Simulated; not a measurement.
Run report: LaGaO₃, band-structure calculation (part 2 of 2)

LaGaO₃ (Pnma, 20 atoms in the cell); DFT PBE, scalar-relativistic, plane waves, PAW, no spin polarisation; cutoff 420 eV, 4×4×4 k-mesh, Gaussian smearing of 0.02 eV. The structure derives from an entry of the Crystallography Open Database.

Geometry of the input (Å; fractional positions):
```
5.5864  0.0000  0.0000
0.0000  7.8781  0.0000
0.0000  0.0000  5.5598
La 0.9670  0.2500  0.0077
La 0.0330  0.7500  0.9923
La 0.5330  0.7500  0.5077
La 0.4670  0.2500  0.4923
Ga 0.0000  0.0000  0.5000
Ga 0.0000  0.5000  0.5000
Ga 0.5000  0.0000  0.0000
Ga 0.5000  0.5000  0.0000
O  0.7160  0.0411  0.2831
O  0.2840  0.5411  0.7169
O  0.7840  0.9589  0.7831
O  0.2160  0.4589  0.2169
O  0.2840  0.9589  0.7169
O  0.7160  0.4589  0.2831
O  0.2160  0.0411  0.2169
O  0.7840  0.5411  0.7831
O  0.5151  0.2500  0.9236
O  0.4849  0.7500  0.0764
O  -0.0151  0.7500  0.4236
O  1.0151  0.2500  0.5764
```

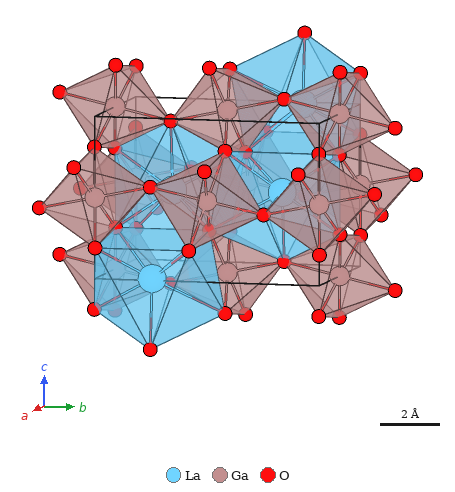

*The input geometry (polyhedral view of the cell of the calculation, seen slightly off an axis; polyhedra are completed across the faces of the cell).*

Log, continued
```
  k-point 0: bands = ["-19.4161", "-19.3572", "-19.2925", "-19.2494", "-7.3198", "-6.8529", "-6.6177", "-6.4804", "-6.4447", "-6.2422", "-5.9922", "-5.9613", "-5.9276", "-5.8957", "-5.7532", "-5.7458", "-3.4070", "-3.2960", "-3.2336", "-3.1075", "-2.9018", "-2.8927", "-2.8637", "-2.8600", "-2.8006", "-2.4906", "-2.3391", "-2.2688", "-2.2655", "-2.2616", "-2.0860", "-2.0626", "-2.0353", "-2.0295", "-2.0166", "-1.9981", "-1.9973", "-1.9890", "-1.9759", "-1.9663", "-1.9497", "-1.9486", "-1.9477", "-1.7578", "-1.6976", "-1.1812", "-1.1579", "-1.0503", "3.0576", "4.8845", "6.3802", "6.4426", "6.4680", "6.5042", "6.6766", "6.7795", "7.1941", "7.3672", "7.9855", "8.4157", "8.6732", "8.8534", "8.9770", "9.0363", "9.0703", "9.1074", "9.2739", "9.3943", "9.4011", "9.4116", "9.5243", "9.5432", "9.6115", "9.7375", "9.8316", "9.8973", "10.0020", "10.0848", "10.1309", "10.2632", "10.3360", "10.3572", "10.3817", "10.4400", "13.8824", "15.2824", "15.2914", "15.2959", "15.3376", "15.3706", "15.3718", "15.4140", "15.4144", "15.4386", "15.4681", "15.4798", "15.4860", "15.5111", "15.5482", "15.5874", "15.5945", "15.5947", "15.6519", "15.6554", "15.6758", "15.7059", "15.7209", "15.7338", "15.7755", "15.7854", "15.8034", "15.8522", "15.8751", "15.9905", "16.2535", "16.3194", "16.3467", "16.3746", "16.5180", "16.9919", "17.2762", "17.6703", "17.7238", "17.7421", "17.7872", "17.8390", "17.8740", "18.7028", "18.9720", "19.0995", "19.1247", "19.2209", "19.3190", "19.4823"]
  k-point 1: bands = ["-19.3975", "-19.3421", "-19.3084", "-19.2642", "-7.1740", "-6.9783", "-6.9376", "-6.4599", "-6.2901", "-6.2070", "-6.1858", "-6.0528", "-5.8750", "-5.8304", "-5.8229", "-5.7559", "-3.3049", "-3.2521", "-3.1079", "-3.0328", "-2.9744", "-2.9465", "-2.7234", "-2.6752", "-2.6430", "-2.5035", "-2.4828", "-2.2266", "-2.2262", "-2.1355", "-2.0296", "-2.0265", "-2.0111", "-2.0067", "-2.0050", "-1.9950", "-1.9857", "-1.9776", "-1.9763", "-1.9650", "-1.9589", "-1.9505", "-1.9288", "-1.7883", "-1.6592", "-1.3642", "-1.2697", "-1.1261", "3.3685", "4.9966", "5.2250", "6.0165", "6.6443", "6.8623", "6.9208", "7.0790", "7.6035", "7.8482", "7.9085", "8.0650", "8.2028", "8.7933", "8.7943", "8.8952", "9.0047", "9.0517", "9.1129", "9.2310", "9.3211", "9.3440", "9.4512", "9.5573", "9.6303", "9.7415", "9.8167", "9.9312", "9.9647", "9.9765", "10.0185", "10.1289", "10.2667", "10.2748", "10.3802", "10.4639", "14.3766", "15.2389", "15.2921", "15.3174", "15.3775", "15.3847", "15.4126", "15.4142", "15.4535", "15.4603", "15.4786", "15.4806", "15.4972", "15.5076", "15.5161", "15.5438", "15.5561", "15.5765", "15.5911", "15.6329", "15.6450", "15.6659", "15.6890", "15.7497", "15.7620", "15.7723", "15.7741", "15.8091", "15.8481", "16.1656", "16.4581", "16.5803", "16.6765", "16.7281", "17.0620", "17.1463", "17.4973", "17.5101", "17.6216", "17.7656", "17.7998", "18.3040", "18.3269", "18.3743", "18.8064", "18.8688", "18.9443", "19.0671", "19.1897", "19.4338"]
  k-point 2: bands = ["-19.3542", "-19.3542", "-19.3004", "-19.3004", "-7.0912", "-7.0912", "-6.7804", "-6.7804", "-6.3599", "-6.3599", "-6.0833", "-6.0833", "-5.8431", "-5.8431", "-5.7821", "-5.7821", "-3.1743", "-3.1743", "-3.1322", "-3.1322", "-2.9063", "-2.9063", "-2.5571", "-2.5571", "-2.4554", "-2.4554", "-2.4021", "-2.4021", "-2.1107", "-2.1107", "-2.0372", "-2.0372", "-2.0180", "-2.0180", "-1.9826", "-1.9826", "-1.9802", "-1.9802", "-1.9599", "-1.9599", "-1.9413", "-1.9413", "-1.7498", "-1.7498", "-1.5719", "-1.5719", "-1.3663", "-1.3663", "4.1680", "4.1680", "5.3341", "5.3341", "6.6919", "6.6919", "7.5363", "7.5363", "7.9346", "7.9346", "7.9498", "7.9498", "8.3617", "8.3617", "8.5668", "8.5668", "8.6671", "8.6671", "9.2274", "9.2274", "9.2725", "9.2725", "9.4594", "9.4594", "9.4932", "9.4932", "9.8125", "9.8125", "9.9727", "9.9727", "10.0292", "10.0292", "10.1964", "10.1964", "10.4962", "10.4962", "15.2814", "15.2814", "15.3309", "15.3309", "15.3879", "15.3879", "15.3906", "15.3906", "15.4258", "15.4258", "15.4846", "15.4846", "15.4920", "15.4920", "15.5010", "15.5010", "15.5347", "15.5347", "15.5899", "15.5899", "15.6083", "15.6083", "15.7573", "15.7573", "15.7578", "15.7578", "15.8263", "15.8263", "16.0838", "16.0838", "16.7681", "16.7681", "16.8885", "16.8885", "17.2658", "17.2658", "17.6295", "17.6295", "17.6692", "17.6692", "17.9451", "17.9451", "18.2225", "18.2225", "18.8265", "18.8265", "19.0741", "19.0741", "19.1860", "19.1860"]
  k-point 26: bands = ["-19.3255", "-19.3255", "-19.3255", "-19.3255", "-7.0928", "-7.0928", "-7.0928", "-7.0928", "-6.1876", "-6.1876", "-6.1876", "-6.1876", "-5.7722", "-5.7722", "-5.7722", "-5.7722", "-2.9642", "-2.9642", "-2.9642", "-2.9642", "-2.7543", "-2.7543", "-2.7543", "-2.7543", "-2.4165", "-2.4165", "-2.4165", "-2.4165", "-2.0161", "-2.0161", "-2.0161", "-2.0161", "-2.0057", "-2.0057", "-2.0057", "-2.0057", "-1.9850", "-1.9850", "-1.9850", "-1.9850", "-1.8464", "-1.8464", "-1.8464", "-1.8464", "-1.5393", "-1.5393", "-1.5393", "-1.5393", "5.2737", "5.2737", "5.2737", "5.2737", "6.7019", "6.7019", "6.7019", "6.7019", "7.7881", "7.7881", "7.7881", "7.7881", "8.1774", "8.1774", "8.1774", "8.1774", "8.8167", "8.8167", "8.8167", "8.8167", "9.2899", "9.2899", "9.2899", "9.2899", "9.4518", "9.4518", "9.4518", "9.4518", "9.9512", "9.9512", "9.9512", "9.9512", "10.3365", "10.3365", "10.3365", "10.3365", "15.3528", "15.3528", "15.3528", "15.3528", "15.4184", "15.4184", "15.4184", "15.4184", "15.5189", "15.5189", "15.5189", "15.5189", "15.5577", "15.5577", "15.5577", "15.5577", "15.6187", "15.6187", "15.6187", "15.6187", "15.6507", "15.6507", "15.6507", "15.6507", "15.7072", "15.7072", "15.7072", "15.7072", "17.0522", "17.0522", "17.0522", "17.0522", "17.4560", "17.4560", "17.4560", "17.4560", "17.7576", "17.7576", "17.7576", "17.7576", "18.2007", "18.2007", "18.2007", "18.2007", "18.9412", "18.9412", "18.9412", "18.9412", "19.5943", "19.5943"]
--- Löwdin populations: 20 sites ---
  site symbol       q [e]
     0     La      9.9016
     1     La      9.9016
     2     La      9.9016
     3     La      9.9016
     4     Ga     12.1305
     5     Ga     12.1305
     6     Ga     12.1305
     7     Ga     12.1305
     8      O      6.6179
     9      O      6.6179
    10      O      6.6179
    11      O      6.6179
    12      O      6.6179
    13      O      6.6179
    14      O      6.6179
    15      O      6.6179
    16      O      6.6100
    17      O      6.6100
    18      O      6.6100
    19      O      6.6100
  spilling = 0.002909 (of n_electrons = 168.000000)
```

File populations.tsv
```
# site	symbol	l	j	q
# orbitals = lowdin
# n_electrons = 168.000000
# spilling = 0.002909
# projection_atom_La: [Kr 4d10] 4f0 5s2 5p6 5d1 6s2
0	La	0_5S	-	1.876094
0	La	0_6S	-	0.296358
0	La	1_5P	-	5.928772
0	La	2_5D	-	1.518325
0	La	3_4F	-	0.282024
1	La	0_5S	-	1.876094
1	La	0_6S	-	0.296358
1	La	1_5P	-	5.928772
1	La	2_5D	-	1.518325
1	La	3_4F	-	0.282024
2	La	0_5S	-	1.876094
2	La	0_6S	-	0.296358
2	La	1_5P	-	5.928772
2	La	2_5D	-	1.518325
2	La	3_4F	-	0.282024
3	La	0_5S	-	1.876094
3	La	0_6S	-	0.296358
3	La	1_5P	-	5.928772
3	La	2_5D	-	1.518325
3	La	3_4F	-	0.282024
4	Ga	0_4S	-	0.731296
4	Ga	1_4P	-	1.409013
4	Ga	2_3D	-	9.990230
5	Ga	0_4S	-	0.731296
5	Ga	1_4P	-	1.409013
5	Ga	2_3D	-	9.990230
6	Ga	0_4S	-	0.731296
6	Ga	1_4P	-	1.409013
6	Ga	2_3D	-	9.990230
7	Ga	0_4S	-	0.731296
7	Ga	1_4P	-	1.409013
7	Ga	2_3D	-	9.990230
8	O	0_2S	-	1.684946
8	O	1_2P	-	4.932926
9	O	0_2S	-	1.684946
9	O	1_2P	-	4.932926
10	O	0_2S	-	1.684946
10	O	1_2P	-	4.932926
11	O	0_2S	-	1.684946
11	O	1_2P	-	4.932926
12	O	0_2S	-	1.684946
12	O	1_2P	-	4.932926
13	O	0_2S	-	1.684946
13	O	1_2P	-	4.932926
14	O	0_2S	-	1.684946
14	O	1_2P	-	4.932926
15	O	0_2S	-	1.684946
15	O	1_2P	-	4.932926
16	O	0_2S	-	1.683126
16	O	1_2P	-	4.926857
17	O	0_2S	-	1.683126
17	O	1_2P	-	4.926857
18	O	0_2S	-	1.683126
18	O	1_2P	-	4.926857
19	O	0_2S	-	1.683126
19	O	1_2P	-	4.926857
```

Results in brief

| quantity | value |
| --- | --- |
| outcome | converged |
| space group (tolerance 0.01 Å) | Pnma (62) |
| electrons treated | 168 |
| free energy | −46965.0442 eV |
| Fermi energy | 12.216 eV |
| gap on the k-point mesh | 3.33 eV |
| gap on the band path | 3.33 eV |
| pressure | 0.01 GPa |
| largest force (length of the vector) | 0.001 eV/Å |
| hardware | 8 threads of Intel Xeon (Sapphire Rapids), 64 GiB of memory available, shared host |
| wall time | 34 s (CPU time 4.3 min) |
| peak memory | 3.2 GiB |
